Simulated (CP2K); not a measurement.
## Energy of CuAu$_{3}$ along an even scaling of the cell

System: CuAu$_{3}$ (4 atoms in the cell).
Method: Kohn-Sham DFT of a periodic cell, LDA, GTH-PADE with UZH-TZVP basis, no spin polarisation (CP2K 2026.2).

The 6 runs differ only in the geometry, by an even scaling of the cell at fixed fractional positions. The structure derives from an entry of the Crystallography Open Database.

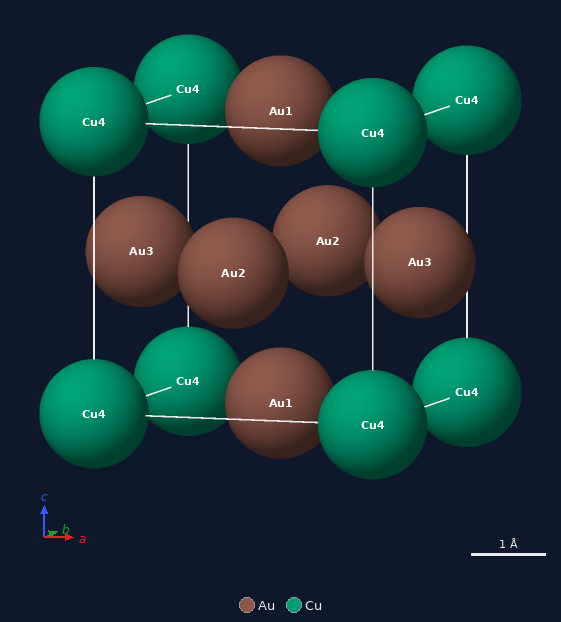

Figure 1. The structure of run 4 (spheres-only view of the cell of the calculation, seen slightly off an axis; atoms are numbered from 1 in the order of the input).

**Input of run 4**
```
&GLOBAL
  PROJECT cuau3_eos
  RUN_TYPE ENERGY_FORCE
  PRINT_LEVEL LOW
&END GLOBAL
&FORCE_EVAL
  METHOD QS
  STRESS_TENSOR ANALYTICAL
  &DFT
    BASIS_SET_FILE_NAME BASIS_MOLOPT_UZH
    POTENTIAL_FILE_NAME GTH_POTENTIALS
    WFN_RESTART_FILE_NAME previous-RESTART.kp
    &MGRID
      CUTOFF 500
      REL_CUTOFF 60
      NGRIDS 4
    &END MGRID
    &QS
      METHOD GPW
      EPS_DEFAULT 1.0E-9
    &END QS
    &KPOINTS
      SCHEME MONKHORST-PACK 7 7 7
      GAMMA_CENTERED T
      SYMMETRY T
      SYMMETRY_BACKEND SPGLIB
    &END KPOINTS
    &SCF
      SCF_GUESS RESTART
      EPS_SCF 1.0E-6
      MAX_SCF 100
      ADDED_MOS 26
      CHOLESKY OFF
      EPS_EIGVAL 1.0E-7
      &DIAGONALIZATION ON
        ALGORITHM STANDARD
      &END DIAGONALIZATION
      &MIXING ON
        METHOD BROYDEN_MIXING
        ALPHA 0.4
        BETA 1.5
        NBUFFER 8
      &END MIXING
      &SMEAR ON
        METHOD FERMI_DIRAC
        ELECTRONIC_TEMPERATURE [K] 580.226
      &END SMEAR
    &END SCF
    &XC
      &XC_FUNCTIONAL
        &LDA_X
        &END LDA_X
        &LDA_C_PW
        &END LDA_C_PW
      &END XC_FUNCTIONAL
    &END XC
    &PRINT
      &KPOINTS ON
      &END KPOINTS
      &MULLIKEN ON
      &END MULLIKEN
      &MO ON
        ENERGIES T
        OCCUPATION_NUMBERS T
        &EACH
          QS_SCF 0
        &END EACH
        ADD_LAST NUMERIC
      &END MO
    &END PRINT
  &END DFT
  &SUBSYS
    &CELL
      A 4.0063583840 0.0000000000 0.0000000000
      B 0.0000000000 4.0063583840 0.0000000000
      C 0.0000000000 0.0000000000 4.0063583840
      PERIODIC XYZ
    &END CELL
    &COORD
      SCALED
      Au  0.5000000000 0.5000000000 0.0000000000
      Au  0.5000000000 0.0000000000 0.5000000000
      Au  0.0000000000 0.5000000000 0.5000000000
      Cu  0.0000000000 0.0000000000 0.0000000000
    &END COORD
    &KIND Au
      BASIS_SET TZVP-MOLOPT-PBE-GTH-q11
      POTENTIAL GTH-PADE-q11
    &END KIND
    &KIND Cu
      BASIS_SET TZVP-MOLOPT-PBE-GTH-q11
      POTENTIAL GTH-PADE-q11
    &END KIND
    &PRINT
      &ATOMIC_COORDINATES ON
      &END ATOMIC_COORDINATES
      &CELL ON
      &END CELL
    &END PRINT
  &END SUBSYS
  &PRINT
    &FORCES ON
    &END FORCES
    &STRESS_TENSOR ON
    &END STRESS_TENSOR
  &END PRINT
&END FORCE_EVAL
```

Command:
```bash
OMP_NUM_THREADS=1 mpirun -n 2 cp2k.psmp -i cuau3_eos.inp -o cuau3_eos.out
```

Run 3 differs from it as follows:
```diff
-      A 4.0063583840 0.0000000000 0.0000000000
-      B 0.0000000000 4.0063583840 0.0000000000
-      C 0.0000000000 0.0000000000 4.0063583840
+      A 3.9532877857 0.0000000000 0.0000000000
+      B 0.0000000000 3.9532877857 0.0000000000
+      C 0.0000000000 0.0000000000 3.9532877857
```

**Results, with one run withheld**

| run | volume per atom (Å³) | free energy per atom, from the lowest run given (meV) | pressure (GPa) |
| --- | --- | --- | --- |
| 1 | 14.816 | 23.79 | 12.04 |
| 2 | 15.131 | 5.14 | 7.04 |
| 3 | 15.446 | ? | ? |
| 4 | 16.076 | 0.00 | −4.55 |
| 5 | 16.392 | 11.85 | −7.46 |
| 6 | 16.707 | 29.08 | −9.98 |

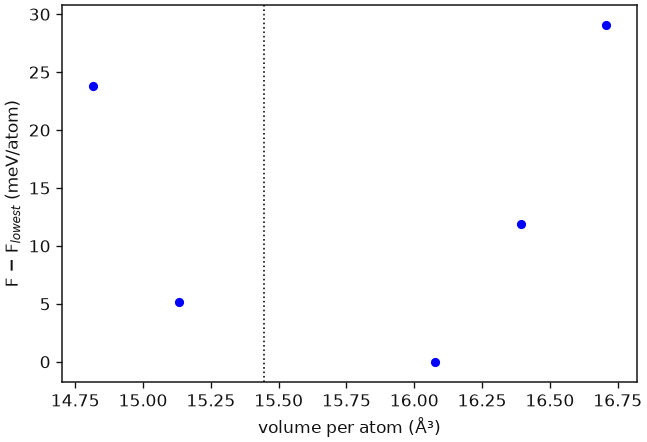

Figure 2. Free energy per atom of the runs given; the dotted line marks run 3.

What should run 3 give?

A cubic polynomial in V^(−2/3) (the Birch–Murnaghan form), fitted to the 5 runs given, misses them by at most 0.01 meV per atom. With x = V^(−2/3) − 0.15884 Å⁻², it reads F = −5.3713 − 1461.8 x + 7.8864e+05 x² + 4.1769e+06 x³ (meV per atom). At run 3 it gives −4.29 meV per atom, and the run itself gives −4.31. The slope of the fit gives a pressure −dF/dV of 2.66 GPa there, and the run prints 2.66 GPa. The fit has its minimum at 15.660 Å³ per atom, where V d²F/dV² gives 186 GPa: the bulk modulus at this level, since symmetry fixes the shape and the positions.

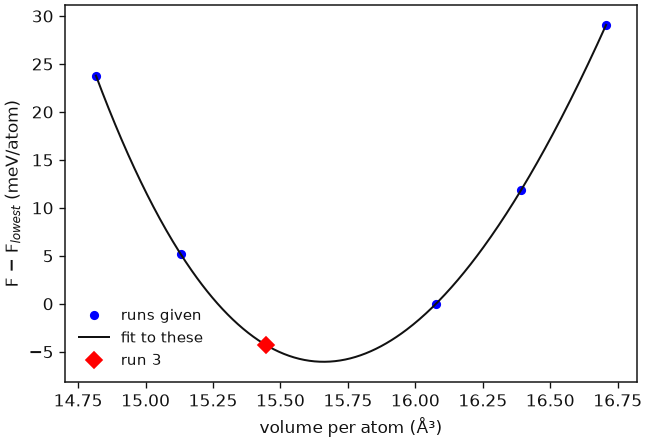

Figure 3. The fit and the withheld run.

**Some lines of the output (run 3)**
```
[...]
 CELL| Volume [angstrom^3]:                                            61.783896
 CELL_REF| Volume [angstrom^3]:                                        61.783896
                        Smear method:                                FERMI_DIRAC
  Step     Update method      Time    Convergence         Total energy    Change
  Fermi energy:                                                 0.35470443235943
  Total energy:                                              -148.00475815888259
  Total energy (extrapolated to T->0):                       -148.00452876857170
 MO| E(Fermi):            0.354704 a.u.          9.651998 eV
```

Notes: Spin–orbit coupling is left out, which matters for Au.

Run times: 6 timed runs behind this (LDA single point; inputs of 4 atoms) took 61 s to 1.9 min of wall time each (median 66 s), on 2 MPI ranks of Arm Neoverse V1. The hosts were shared, so the times are rough.
